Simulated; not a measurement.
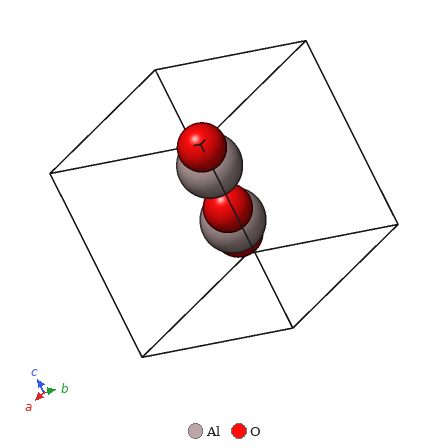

System: Al₂O₃, space group R3m (No. 160). The picture shows the cell.

The given structure:
```xyz
5
Lattice="1.5174 0.8761 5.8351 -1.5174 0.8761 5.8351 0.0000 -1.7521 5.8351" Properties=species:S:1:pos:R:3 pbc="T T T"
Al    0.0000    0.0000   14.1276
Al    0.0000    0.0000    5.3708
O     0.0000    0.0000   17.0117
O     0.0000    0.0000    7.3150
O     0.0000    0.0000    3.3866
```

Calculation: one atom of a crystal moved along a line, all else fixed, by plane-wave density functional theory with PAW datasets, free energies less that of the undisturbed cell; scalar-relativistic. Level: PBE, no spin polarisation.

- wave cutoff: 420 eV
- k mesh: 12×12×12
- occupations: Gaussian
- smearing width: 0.05 eV
- k shift: (0, 0, 0) (mesh steps)
- start: relaxed
- moved atom: 5
- direction: (0.5774, 0.5774, 0.5774) (Cartesian unit vector)

Predict the energy change against displacement. The displacement takes the values −0.6, −0.2, 0.0, 0.4 Å.

The energy rises on both sides of the starting structure, which is therefore the lowest of these points. The energy change is 2.78 eV/cell at displacement −0.6 Å and 0.86 eV/cell at 0.4 Å; the lowest computed point is at displacement 0.0 Å (0.00 eV/cell), and no other minimum shows.

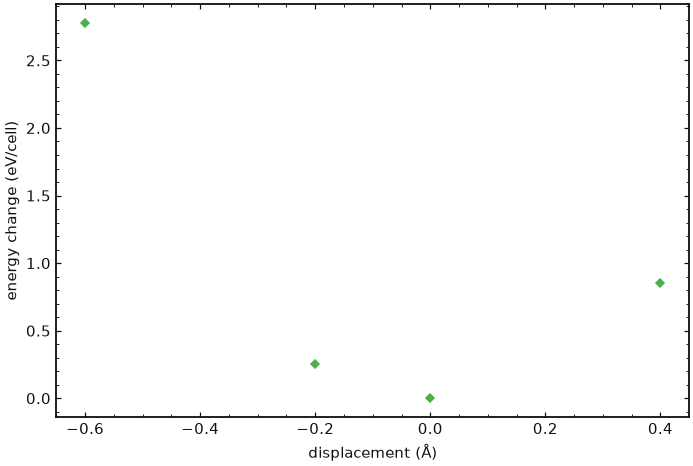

Timing: 4 of the runs behind this (PBE single point; inputs of 5 atoms) needed 23 s to 2.8 min of wall time each, on one thread of Arm Neoverse N1. Launch command: `dft run input.yaml --threads 1 --pin off --max-ram 2560MiB --backend cpu --events-out ev --progress --plain --runs-dir out`. The hosts were shared, and the program was a development build.
